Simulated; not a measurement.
Input

```
crystal:
  lattice:
    - [3.610376916, 0.0, 0.0]
    - [0.0, 5.1008305289, 0.0]
    - [0.0, 0.0, 37.8628839731]
  atoms:
    - { symbol: S, position: [0.25, 0.6326481112, 0.4220561839] }
    - { symbol: S, position: [0.25, 0.2235729862, 0.4221135857] }
    - { symbol: Zr, position: [0.75, 0.4283282063, 0.4635193372] }
    - { symbol: S, position: [0.75, 0.9283398348, 0.4870237254] }
    - { symbol: S, position: [0.25, 0.428408891, 0.5129762746] }
    - { symbol: Zr, position: [0.25, 0.9284205195, 0.5364806628] }
    - { symbol: S, position: [0.75, 0.1331757396, 0.5778864143] }
    - { symbol: S, position: [0.75, 0.7241006146, 0.5779438161] }
  periodic: [true, true, false]
basis:
  ecutwfc: 500
kpoints:
  mp_grid: { grid: [8, 6, 1] }
  band_path:
    path:
      - [0, 0, 0]
      - [0.5, 0, 0]
      - [0.5, 0.5, 0]
      - [0, 0.5, 0]
      - [0, 0, 0]
      - [0.5, 0.5, 0]
    npoints: 8
hamiltonian:
  xc: r2scan
scf:
  occupations: { method: gaussian, width: 0.02 }
output:
  forces: true
  stress: true
  eigenvalues: true
  populations: true
  write_density: true
  write_potential: true
  elf: true
  volumetric_format: npy
```

Run with:

```sh
dft run input.yaml --threads 2 --pin off --max-ram 5120MiB --backend cpu --events-out ev --progress --plain --runs-dir out
```

Not relaxed (largest force component 0.3 eV/Å).

All numbers below come from DFT r2SCAN, scalar-relativistic, plane waves, PAW.

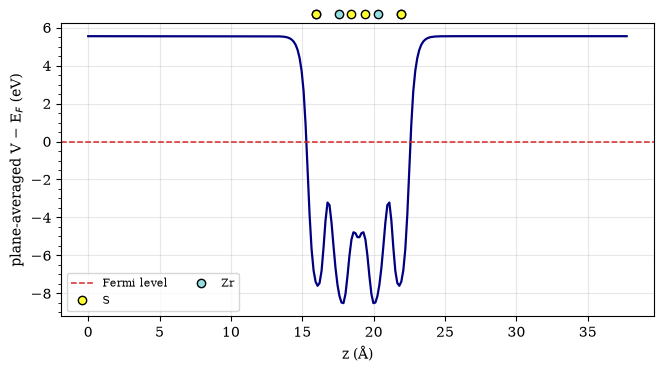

ZrS₃ (slab). Plane average of the electrostatic potential energy of an electron across the slab. Circles mark the heights of the atoms.

Core electrons are frozen (PAW), and the valence fields are smoothed inside the atomic spheres.

Q: How far above the Fermi level of the calculation is the vacuum level?

A: 5.5 eV. The slab has a gap, so the Fermi level lies inside it and this isn't a work function in the metallic sense.

Q: How thick is the slab, and how wide the vacuum?

A: The outermost nuclei are 5.9 Å apart, in 6 atomic planes; the empty part of the cell is 32.0 Å wide.

Time and hardware: the r2SCAN single point behind this (8 atoms in its input) took 63 s (wall time) on 2 threads of Intel Xeon 6975P-C (Granite Rapids), with a peak memory of 2.4 GiB. The host was shared with other jobs. The program was a development build.
